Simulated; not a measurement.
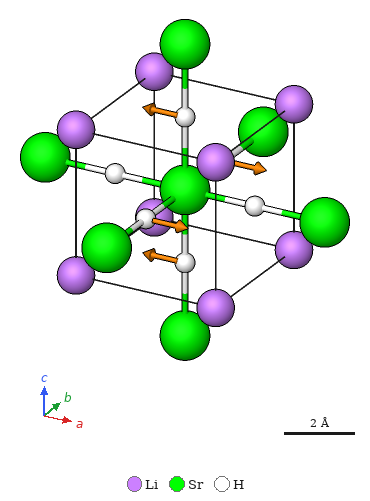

The lowest optical mode of crystalline SrLiH3, space group Pm-3m (No. 221), at the zone centre. Displacements are drawn as orange arrows; their common scale and sign are arbitrary. A ball-and-stick model of the cell of the calculation, seen from a free direction.

All numbers below come from DFT PBEsol, scalar-relativistic, plane waves, PAW.

The input:
```yaml
crystal:
  lattice:
    - [4.592488988, 0.0, 0.0]
    - [0.0, 4.592488988, 0.0]
    - [0.0, 0.0, 4.592488988]
  atoms:
    - { symbol: Li, position: [0.0, 0.0, 0.0] }
    - { symbol: Sr, position: [0.5, 0.5, 0.5] }
    - { symbol: H, position: [0.0, 0.5, 0.5] }
    - { symbol: H, position: [0.5, 0.0, 0.5] }
    - { symbol: H, position: [0.5, 0.5, 0.0] }
basis:
  ecutwfc: 420
kpoints:
  mp_grid: { grid: [6, 6, 6] }
hamiltonian:
  xc: pbesol
scf:
  occupations: { method: gaussian, width: 0.05 }
output:
  eigenvalues: true
phonons:
  method: fd
  supercell: [1, 1, 1]
  amplitude: 0.02
  eigenvectors: true
  dielectric: false
```

Command:
```bash
dft run input.yaml --threads 2 --pin off --max-ram 5120MiB --backend cpu --events-out ev --progress --plain --runs-dir out
```

Frequencies are those without the non-analytic (LO–TO) term.

Q: Is this crystal at a minimum with respect to the drawn distortion?

A: No. This is the T₂u mode (triply degenerate; one member of the set is drawn) at 421i cm⁻¹, the lowest optical level, silent by symmetry (neither infrared- nor Raman-active). The Li and Sr atoms stay at rest; atoms of one kind move against one another, with no net shift of their sublattice; the H–Sr bond lengths don't change to first order, so for these it is a bending, tilting or sliding motion. The frequency is imaginary, so the structure is unstable against this distortion. Freezing in the drawn pattern lowers the space group from Pm-3m to P-4m2 (No. 115). In all, 2 levels are unstable: T₂u 421i cm⁻¹, T₁u 419i cm⁻¹.

The PBEsol phonon run behind this needed 5.8 s on 2 threads of Intel Xeon 6975P-C (Granite Rapids), with a peak memory of 0.56 GiB. The host was shared, so the time is rough. The program was a development build.
